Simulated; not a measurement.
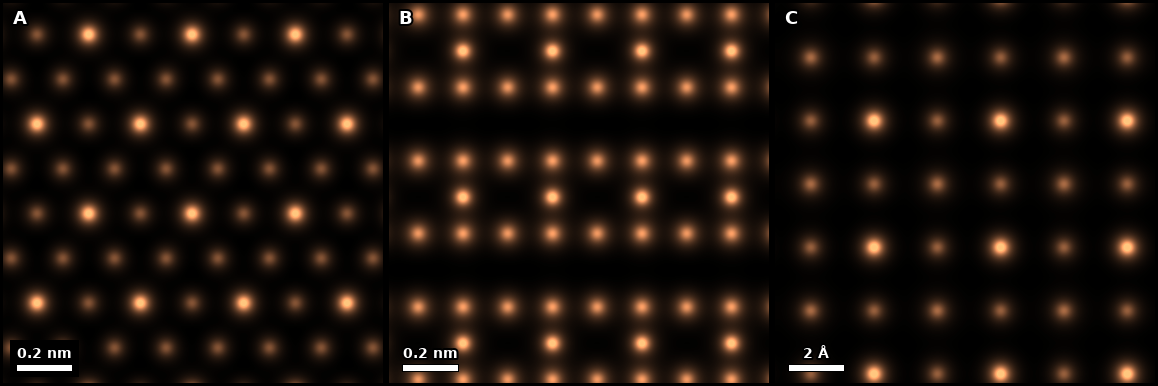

Three views of K$_{2}$PtCl$_{6}$ (Fm-3m, No. 225) along different zone axes. Computed as the sum of neutral-atom potentials (tabulated electron scattering factors, B = 0.5 Å²) projected along the beam and smoothed by 0.25 Å; brighter is more positive. Structure used: coordinates from a relaxation (final pressure about 5 GPa) with the program, DFT, PAW plane waves, r2scan.

```xyz
36
Lattice="9.2793 0.0000 0.0000 0.0000 9.2793 0.0000 0.0000 0.0000 9.2793" Properties=species:S:1:pos:R:3 pbc="T T T"
K     2.3198    6.9595    6.9595
K     2.3198    2.3198    6.9595
Pt    0.0000    0.0000    0.0000
Cl    2.3039    0.0000    0.0000
Cl    4.6397    6.9436    0.0000
Cl    6.9754    0.0000    0.0000
Cl    4.6397    2.3357    0.0000
Cl    4.6397    0.0000    6.9436
Cl    0.0000    0.0000    6.9754
K     2.3198    2.3198    2.3198
K     2.3198    6.9595    2.3198
Pt    0.0000    4.6397    4.6397
Cl    2.3039    4.6397    4.6397
Cl    4.6397    2.3039    4.6397
Cl    6.9754    4.6397    4.6397
Cl    4.6397    6.9754    4.6397
Cl    4.6397    4.6397    2.3039
Cl    0.0000    4.6397    2.3357
K     6.9595    6.9595    2.3198
K     6.9595    2.3198    2.3198
Pt    4.6397    0.0000    4.6397
Cl    6.9436    0.0000    4.6397
Cl    0.0000    6.9436    4.6397
Cl    2.3357    0.0000    4.6397
Cl    0.0000    2.3357    4.6397
Cl    0.0000    0.0000    2.3039
Cl    4.6397    0.0000    2.3357
K     6.9595    2.3198    6.9595
K     6.9595    6.9595    6.9595
Pt    4.6397    4.6397    0.0000
Cl    6.9436    4.6397    0.0000
Cl    0.0000    2.3039    0.0000
Cl    2.3357    4.6397    0.0000
Cl    0.0000    6.9754    0.0000
Cl    0.0000    4.6397    6.9436
Cl    4.6397    4.6397    6.9754
```

Match the panels to the zone axes [001], [111] and [211].

A is [111]: projected cell 3.79 × 3.79 Å, 120°, plane group p6mm. B is [211]: projected cell 3.28 × 5.36 Å, 90°, plane group p2mm. C is [001]: projected cell 4.64 × 4.64 Å, 90°, plane group p4mm.

Time and hardware: the run behind this (9 atoms in its input) took 81 s (wall time) on 2 threads of Arm Neoverse V2. Command: `dft run input.yaml --threads 2 --pin off --max-ram 3584MiB --backend cpu --events-out ev --progress --plain --runs-dir out`. The host was shared, so the time is rough. The program was a development build.
